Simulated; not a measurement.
ZnSn₂N₂

Input file:

```
crystal:
  lattice:
    - [3.3745274814, 0.0, 0.0]
    - [0.0, 3.3745274814, 0.0]
    - [0.0, 0.0, 8.117615914]
  atoms:
    - { symbol: Sn, position: [0.5, 0.5, 0.305827] }
    - { symbol: Sn, position: [0.5, 0.5, 0.694173] }
    - { symbol: Zn, position: [0.0, 0.0, 0.0] }
    - { symbol: "N", position: [0.0, 0.5, 0.85419] }
    - { symbol: "N", position: [0.5, 0.0, 0.14581] }
hamiltonian:
  xc: pbe
  pseudopotentials: { kind: paw }
kpoints:
  mp_grid: { grid: [8, 8, 4] }
scf:
  occupations: { method: fermi_dirac, width: 0.05 }
output:
  forces: true
  stress: true
  eigenvalues: true
  write_density: true
  write_potential: true
  elf: true
  volumetric_format: npy
```

Command:

```sh
dft run input.yaml --threads 2 --pin off --max-ram 5120MiB --backend cpu --events-out ev --progress --plain --runs-dir out
```

Below, planes, directions and counts refer to the conventional cell (a = 3.37 Å, b = 3.37 Å, c = 8.12 Å, α = 90.00°, β = 90.00°, γ = 90.00°).

Space group P-4m2; a cell that goes back to a database of computed crystals (as listed there, or changed since), not necessarily the ambient phase; computed pressure about −2 GPa in this cell.

Computed with Kohn-Sham DFT of a periodic cell, PBE, built-in PAW.

In a PAW calculation such maps are meaningful between the atoms, not at the nuclei.

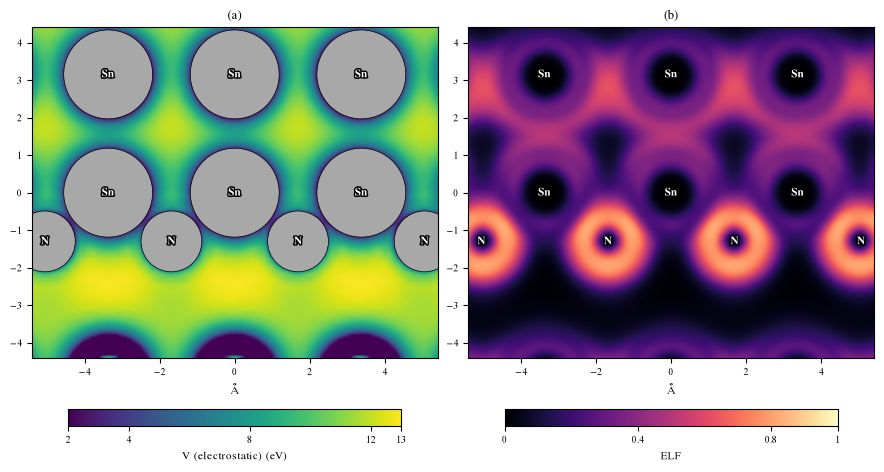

Figure 1. (a) electrostatic potential (local pseudopotential plus Hartree) felt by an electron; (b) ELF on the (100) plane of the conventional cell. Grey discs cover the atomic cores in the potential map.

### What does the map show?

- The section cuts through Sn and N sites.
- Sn–N (2.13 Å): the ELF peaks at about 0.80 in the valence shell of N, 0.7 Å from its nucleus, and is about 0.35 at the midpoint.
- Outside the cores the potential energy rises away from the atoms and is highest about 2.0 Å from the nearest atoms; its zero is arbitrary.

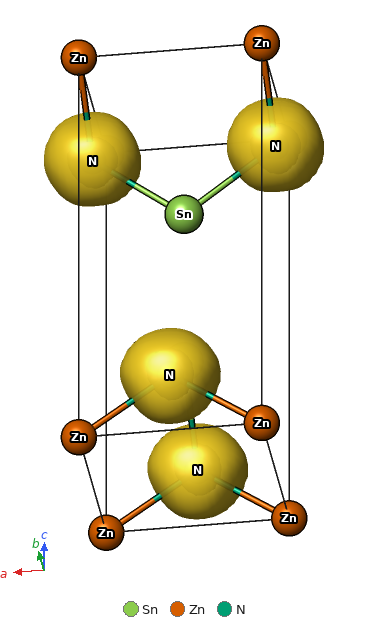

Figure 2. Isosurface of the electron localisation function at 0.7 (yellow), seen at an oblique angle. Only the valence region is drawn (cores and ρ < 0.01 e/Å³ removed). Sticks mark near contacts.

### Describe the localisation domains.

The ELF exceeds this value in two regions wrapped around N (the valence shell of each), counted in one cell of 5 atoms. Regions shared between cells count once.


Zn–N (2.06 Å): the ELF peaks at about 0.85 in the valence shell of N, 0.7 Å from its nucleus, and is about 0.30 at the midpoint.

### Does the calculation give a band gap?

It is gapless in this calculation (a metal or semimetal).

Cost: the PBE single point behind this (5 atoms in its input) needed 20 s on 2 threads of Intel Xeon at 2.5 GHz (Skylake/Cascade Lake), with a peak memory of 0.43 GiB. The host was shared with other jobs. The program was a development build.
